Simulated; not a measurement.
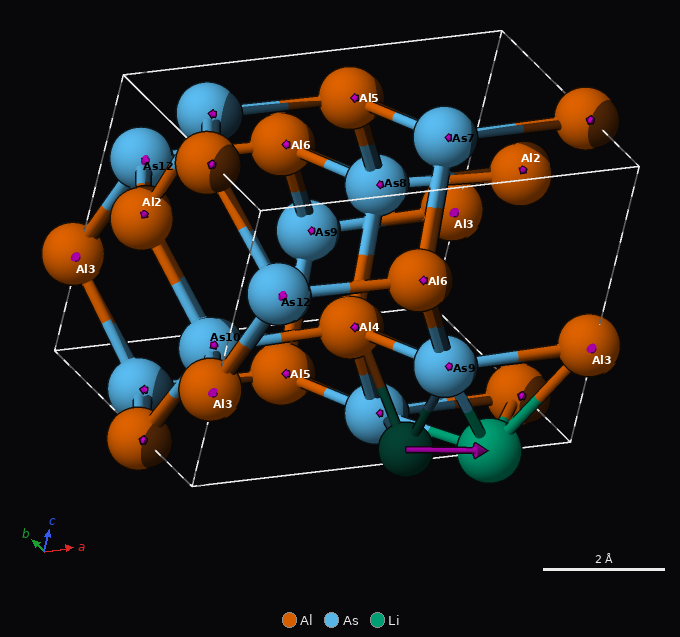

This is a relaxation of a defect cell of composition LiAl6As6 (cell charge +1). The starting structure is drawn faded, the final one solid; purple arrows show the displacements, at their true length.

A ball-and-stick model of the cell of the calculation, seen slightly off an axis.

Case: Li interstitial, charge +1, atoms relaxed.

Method: DFT PBE, scalar-relativistic, plane waves, PAW. (plane-wave cutoff 420 eV; k-point mesh 2 × 3 × 3; occupations gaussian; smearing width 0.02 eV; mesh shifted by (0.5, 0, 0); no spin polarisation; atoms relaxed in a fixed cell; force threshold 0.02 eV/Å; at most 60 steps)

### Which element moves most?

Lithium: up to 1.46 Å, against 0.16 Å for aluminium.

### What happened in the run?

The energy falls by 1.217 eV per cell of the calculation in 9 accepted moves (10 points after the start). Largest force component: 1.9 eV/Å at the start, 0.0078 eV/Å at the end. 1 step only repeated the SCF at the same geometry. The largest move is that of the Li atom, 1.46 Å roughly along +a. Largest moves by element: Li 1.46 Å, Al 0.16 Å, As 0.16 Å. The lattice vectors keep their values. Among the contacts that change: As–Li 4.444 → 3.096 Å, As–Li 4.407 → 3.096 Å, As–Li 4.271 → 3.097 Å, Al–Li 3.817 → 2.787 Å. Near contacts open: Al–Li (2.19 → 3.10 Å). Among the angles between lasting bonds that change: Al–As–Li 99.6° → 65.6°, Al–As–Li 99.3° → 65.6°, Al–As–Li 98.4° → 65.6°. The run took 54 s on 4 threads of Arm Neoverse V2, with other jobs on the host, peak memory 0.76 GiB.

Limits of the set-up: the periodic images lie only 6.6 Å apart, so the values are limited by the cell's size; the cell is charged, on a uniform background, and energies carry no finite-size correction.
